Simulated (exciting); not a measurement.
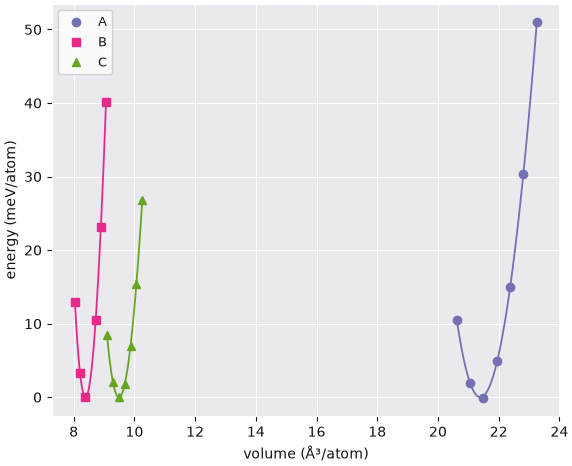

The plot gives the computed energy against volume, with one curve for each compound, for Hf, MgB₂ and TiB₂ (all in space group P6/mmm (No. 191)). The labels are replaced by letters.

Calculation (exciting sodium): all-electron LAPW DFT, no spin polarisation; energies at scaled volumes of the given cell, shape and fractions fixed, counted from the fit's minimum, third-order Birch-Murnaghan fit. Level: PBEsol.

occupations Fermi–Dirac; smearing width 0.05 eV; potentials all electron LAPW+lo, shipped species files.

### Which letter stands for which compound?

A: Hf; B: TiB2; C: MgB2.

Limits of the calculation: the atomic fractions, and in a volume scan the shape, are frozen while scaling, which makes layered, chain and framework solids too stiff.

Time and hardware: 20 of the runs behind this (PBEsol equation of state; inputs of 3 atoms) took 3.4 to 8.1 min of wall time each (median 4.4 min), on one thread of various Arm Neoverse and Intel Xeon processors. The hosts were shared with other jobs, which can slow a run.
